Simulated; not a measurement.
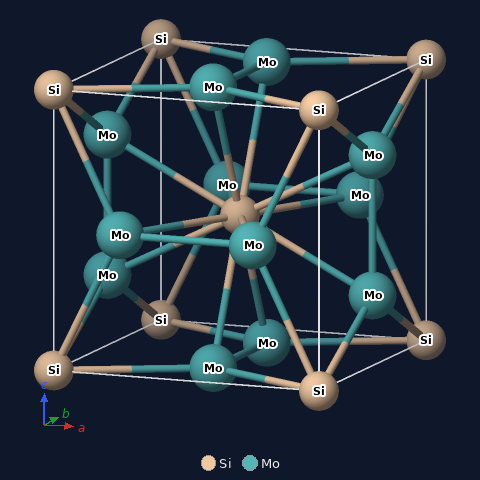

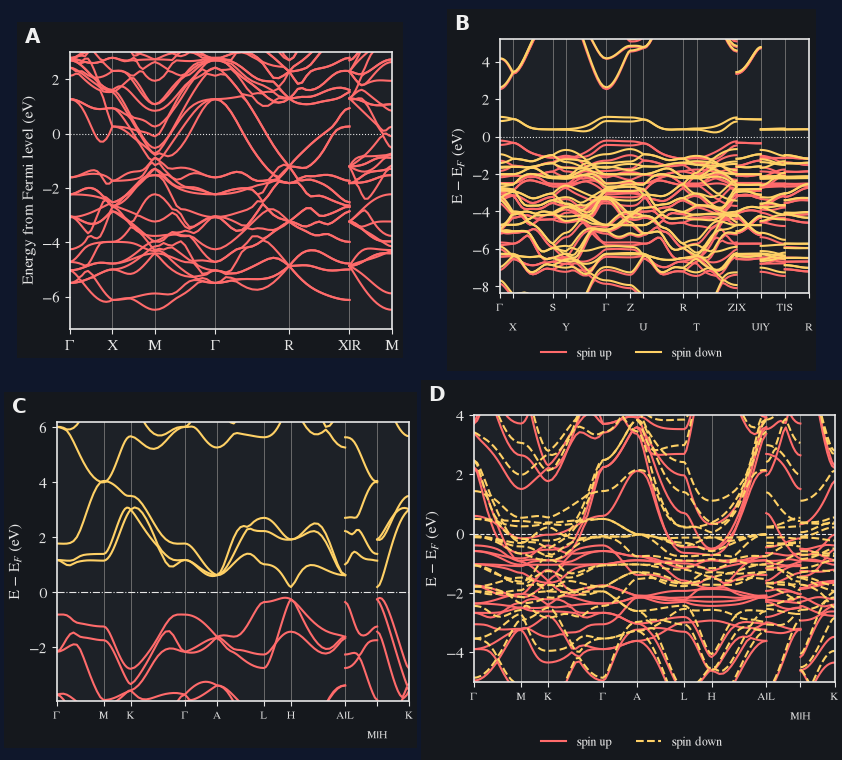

The first picture shows a structure, the second four computed band structures of different materials (energies from the Fermi level, put mid-gap where there is a gap). The structure was calculated with DFT PBEsol, scalar-relativistic, plane waves, PAW, no spin polarisation.

### Which plot belongs to the structure shown?

A. The structure is SiMo3, space group Pm-3n, 8 atoms in the cell, and the calculation gives a metal. The others: B is CuSiO3, space group Pmma, 10 atoms in the cell (PBE+D3(BJ), gap 0.4 eV); C is Se, space group P3_221 (No. 154), 3 atoms in the cell (PBEsol, gap 0.4 eV); D is Co3Sn2, space group P-6m2, 5 atoms in the cell (PBEsol, metal).

Time and hardware: 4 timed runs behind this (inputs of 3 to 10 atoms) took 86 s to 4.6 min of wall time each, on 1 to 2 threads of various AMD EPYC and Intel Xeon processors. The hosts were shared, so the times are rough. The program was a development build.
